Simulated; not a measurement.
Geometry relaxation of TaSi2 (part 2 of 2)

The same run, continued: TaSi2 (P6₄22, 9 atoms in the cell); DFT r2SCAN, scalar-relativistic, plane waves, PAW, no spin polarisation; cutoff 500 eV, 12×12×6 k-mesh, Gaussian smearing of 0.1 eV. The structure derives from an entry of the Crystallography Open Database. It belongs to a series of runs on one base structure; here: the database's cell, atoms relaxed.

Geometry of the input (Å; fractional positions):
```
4.7839  0.0000  0.0000
-2.3920  4.1430  0.0000
0.0000  0.0000  6.5700
Ta 0.5000  0.0000  0.0000
Ta 0.5000  0.5000  0.6667
Ta -0.0000  0.5000  0.3333
Si 0.1590  0.3179  0.0000
Si 0.8410  0.1590  0.6667
Si 0.6821  0.8410  0.3333
Si 0.8410  0.6821  0.0000
Si 0.1590  0.8410  0.6667
Si 0.3179  0.1590  0.3333
```

```
SCF converged after 2 iterations
Free energy (F): -33671.495008 eV
Harris-Foulkes:  -33671.495008 eV  (|F-HF|=4.66e-8)
Internal energy: -33671.479903 eV  (E = F + TS)
E sigma→0 (E₀):  -33671.487456 eV
Entropy (-TS):   -0.015105 eV (-1.678 meV/atom)
Fermi energy:    15.203259 eV
--- Per-component energies (eV) ---
  E_band       = -301.232531
  E_kinetic    = 1365.242761
  E_local      = -2333.466969  (includes V_loc(G=0)·N_el)
  E_nonlocal   = 190.335597
  E_hartree    = 895.886404
  E_xc         = -933.659486
  E_vxc        = -982.626642  (∫ρ·V_xc dr)
  E_paw        = -28387.091795  (= ΣΔE_a)
  E_vpaw       = -379.053563  (= ΣTr[D̂ρ^β])
  E_aug_tail   = 0.000268  (compensation charges beyond the density's cutoff)
  E_vtau       = 46.564169  (kinetic-family band-sum trace: ∫τ·v_τ [+ j·A + Jᵃ·Aᵃ] dr)
  E_ewald      = -4465.999245
  E_core_change = -2.727439  (= ΣΔE_core)
  E_smearing   = -0.015105  (= −TS)
  E_closure    = -0.000000  (closes the sum)
  Σ components = -33671.495008   (vs F -33671.495008, Δ=0.00e0)
--- Forces (eV/Å), atoms counted from 1 ---
  atom   1  Ta    -0.00000000     0.00000000     0.00000000
  atom   2  Ta     0.00000000     0.00000000     0.00000000
  atom   3  Ta     0.00000000     0.00000000    -0.00000000
  atom   4  Si    -0.00000000     0.00397375     0.00000000
  atom   5  Si    -0.00344137     0.00198687    -0.00000000
  atom   6  Si    -0.00344137    -0.00198687     0.00000000
  atom   7  Si    -0.00000000    -0.00397375    -0.00000000
  atom   8  Si     0.00344137    -0.00198687     0.00000000
  atom   9  Si     0.00344137     0.00198687    -0.00000000
  max |Σ_I F_I| component: 3.34e-17 eV/Å
--- Stress (GPa, compression-positive) ---
       -0.627709       0.000000       0.000000
       -0.000000      -0.627709       0.000000
        0.000000       0.000000      -1.252300
  P = ⅓ Tr σ = -0.8359 GPa (-8.359 kbar)
--- Band table (eV; the first three rows and the last of 76) ---
  k-point 0: bands = ["-54.3327", "-54.3156", "-54.3156", "-20.3818", "-20.3803", "-20.3803", "-20.3134", "-20.3134", "-20.2082", "-20.2072", "-20.2005", "-20.2005", "1.0362", "4.5536", "4.5536", "8.2197", "8.9647", "8.9647", "8.9937", "8.9937", "10.1828", "11.0949", "11.0949", "11.4664", "12.3917", "12.3917", "12.4921", "12.5499", "12.5499", "12.8494", "12.8494", "13.4951", "16.0471", "18.3901", "18.3901", "18.9224", "18.9457", "19.0352", "19.3247", "19.3247", "19.4620"]
  k-point 1: bands = ["-54.3320", "-54.3193", "-54.3125", "-20.4077", "-20.3768", "-20.3453", "-20.3174", "-20.3138", "-20.2172", "-20.2148", "-20.2103", "-20.1822", "1.1511", "3.6186", "5.4936", "8.3168", "8.6831", "8.8953", "9.2948", "9.3686", "10.1442", "10.1969", "10.8167", "11.1621", "12.2522", "12.4946", "12.5908", "12.7574", "12.8431", "12.9171", "13.4399", "13.4747", "16.4268", "17.7227", "18.3983", "18.7986", "19.0098", "19.0196", "19.2733", "19.4048", "19.4562"]
  k-point 2: bands = ["-54.3300", "-54.3232", "-54.3106", "-20.4252", "-20.3629", "-20.3243", "-20.3213", "-20.3066", "-20.2364", "-20.2246", "-20.2157", "-20.1690", "1.4900", "2.7598", "6.3529", "8.4969", "8.5941", "9.0147", "9.0304", "9.6107", "10.0357", "10.1640", "10.1660", "10.5374", "12.2327", "12.4504", "12.5818", "12.7573", "12.8756", "13.0430", "13.3222", "14.9898", "16.9953", "17.9119", "17.9929", "18.3941", "18.8642", "18.9149", "19.0726", "19.3841", "19.4562"]
  k-point 75: bands = ["-54.3268", "-54.3184", "-54.3184", "-20.4264", "-20.4002", "-20.4002", "-20.2896", "-20.2896", "-20.2367", "-20.1985", "-20.1985", "-20.1762", "4.0969", "4.0969", "4.7691", "5.6602", "5.6602", "6.8095", "9.5524", "10.1029", "10.1029", "10.4345", "12.1956", "12.1956", "12.4166", "12.4166", "12.4687", "12.6354", "14.3889", "14.3889", "15.0357", "15.0357", "16.2250", "16.8944", "16.8944", "17.6582", "18.2065", "18.2065", "18.8416", "18.9478", "19.0390"]
--- Relaxed structure (3 steps of the walk, 3 accepted, 0 SCFs on fresh bases) ---
  F+E_penalty+E_count = -33671.49500828 eV   max|allowed force component| = 3.998e-3 eV/Å
  atoms:
    - { symbol: Ta, position: [0.5, -2.3261891525521083e-20, 1.7914112454134618e-35] }
    - { symbol: Ta, position: [0.5, 0.5, 0.6666666666666667] }
    - { symbol: Ta, position: [0.0, 0.5, 0.33333333333333337] }
    - { symbol: Si, position: [0.15829903490043318, 0.31659806980086636, -6.263199598105425e-20] }
    - { symbol: Si, position: [0.8417009650995669, 0.15829903490043318, 0.6666666666666667] }
    - { symbol: Si, position: [0.6834019301991336, 0.8417009650995668, 0.33333333333333337] }
    - { symbol: Si, position: [0.8417009650995668, 0.6834019301991338, 6.26319959810544e-20] }
    - { symbol: Si, position: [0.15829903490043312, 0.8417009650995668, 0.6666666666666667] }
    - { symbol: Si, position: [0.31659806980086636, 0.15829903490043318, 0.33333333333333337] }
```

Trajectory as extended XYZ (Å, eV, eV/Å), 3 frames, from step=1 to step=3:
```
9
Lattice="4.7839 0.0000 0.0000 -2.3920 4.1430 0.0000 0.0000 0.0000 6.5700" Properties=species:S:1:pos:R:3:forces:R:3 step=1 energy=-33671.49386
Ta    2.3920    0.0000    0.0000    0.0000   0.0000   0.0000
Ta    1.1960    2.0715    4.3800    0.0000   0.0000   0.0000
Ta   -1.1960    2.0715    2.1900    0.0000   0.0000   0.0000
Si    0.0000    1.3172    0.0000    0.0000  -0.0726   0.0000
Si    3.6432    0.6586    4.3800    0.0628  -0.0363   0.0000
Si    1.2512    3.4844    2.1900    0.0628   0.0363   0.0000
Si    2.3920    2.8258    0.0000    0.0000   0.0726   0.0000
Si   -1.2512    3.4844    4.3800   -0.0628   0.0363   0.0000
Si    1.1407    0.6586    2.1900   -0.0628  -0.0363   0.0000
9
Lattice="4.7839 0.0000 0.0000 -2.3920 4.1430 0.0000 0.0000 0.0000 6.5700" Properties=species:S:1:pos:R:3:forces:R:3 step=2 energy=-33671.49501
Ta    2.3920    0.0000    0.0000    0.0000   0.0000   0.0000
Ta    1.1960    2.0715    4.3800    0.0000   0.0000   0.0000
Ta   -1.1960    2.0715    2.1900    0.0000   0.0000   0.0000
Si    0.0000    1.3117    0.0000    0.0000   0.0040   0.0000
Si    3.6480    0.6558    4.3800   -0.0035   0.0020   0.0000
Si    1.2560    3.4871    2.1900   -0.0035  -0.0020   0.0000
Si    2.3920    2.8313    0.0000    0.0000  -0.0040   0.0000
Si   -1.2560    3.4871    4.3800    0.0035  -0.0020   0.0000
Si    1.1359    0.6558    2.1900    0.0035   0.0020   0.0000
9
Lattice="4.7839 0.0000 0.0000 -2.3920 4.1430 0.0000 0.0000 0.0000 6.5700" Properties=species:S:1:pos:R:3:forces:R:3 step=3 energy=-33671.49501
Ta    2.3920    0.0000    0.0000    0.0000   0.0000   0.0000
Ta    1.1960    2.0715    4.3800    0.0000   0.0000   0.0000
Ta   -1.1960    2.0715    2.1900    0.0000   0.0000   0.0000
Si    0.0000    1.3117    0.0000    0.0000   0.0040   0.0000
Si    3.6480    0.6558    4.3800   -0.0035   0.0020   0.0000
Si    1.2560    3.4871    2.1900   -0.0035  -0.0020   0.0000
Si    2.3920    2.8313    0.0000    0.0000  -0.0040   0.0000
Si   -1.2560    3.4871    4.3800    0.0035  -0.0020   0.0000
Si    1.1359    0.6558    2.1900    0.0035   0.0020   0.0000
```

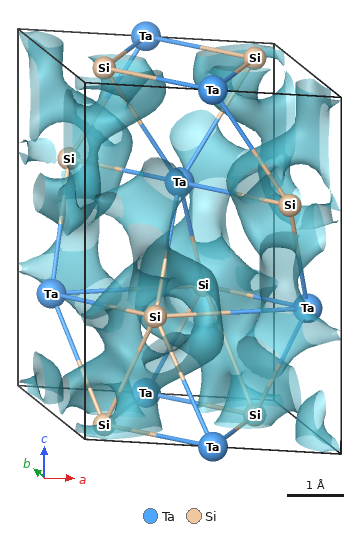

Figure 1. Isosurface of the ELF at 0.65 (cyan), seen slightly off an axis. Core shells and regions of very low density are left out. Sticks mark near contacts. The outline is the cell set on symmetry axes. The ELF exceeds this value in channels that run through the cell in one direction, counted in one cell of 9 atoms. Along the contacts the grid gives the following. Ta–Si (2.61 Å): the ELF is about 0.40 at the midpoint. The fields are those of the smooth PAW valence density.

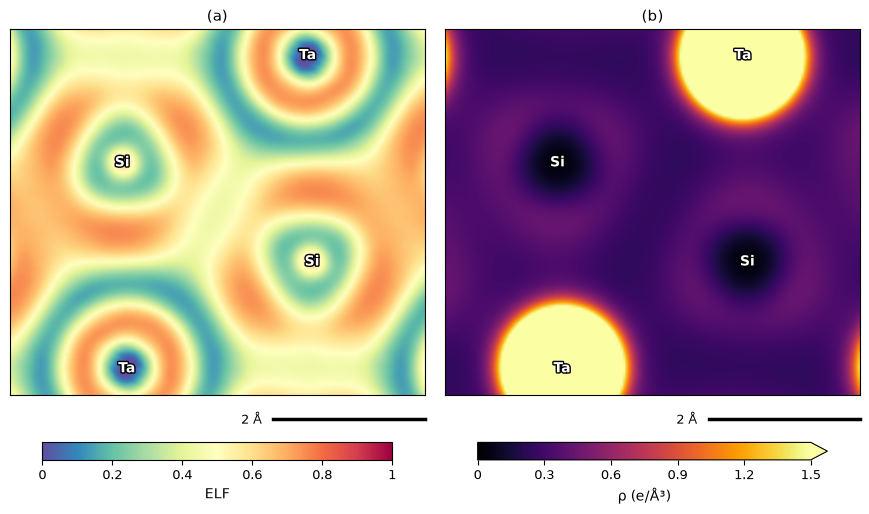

Figure 2. (a) ELF; (b) valence pseudo-density on the (001) plane of the conventional cell. Atoms in the plane: Ta and Si. Ta–Si (2.73 Å): ρ at the midpoint is about 0.34 e/Å³; the ELF is about 0.40 at the midpoint. Ta–Si (2.83 Å): the density is about 0.28 e/Å³ at the midpoint; the ELF is about 0.40 at the midpoint. Away from the nuclei the density in this plane falls to 0.24 e/Å³ at its lowest. The strong features right at Ta lie inside the PAW spheres (semicore, d or f shells) and say nothing about bonding.

The r2SCAN relaxation behind this (9 atoms in its input) took 38 s on 2 threads of AMD EPYC 9R45 (Zen 5), with a peak memory of 1.1 GiB. Command: `dft run input.yaml --threads 2 --pin off --max-ram 5120MiB --backend cpu --events-out ev --progress --plain --runs-dir out`. The host was shared, so the time is rough. The program was a development build.
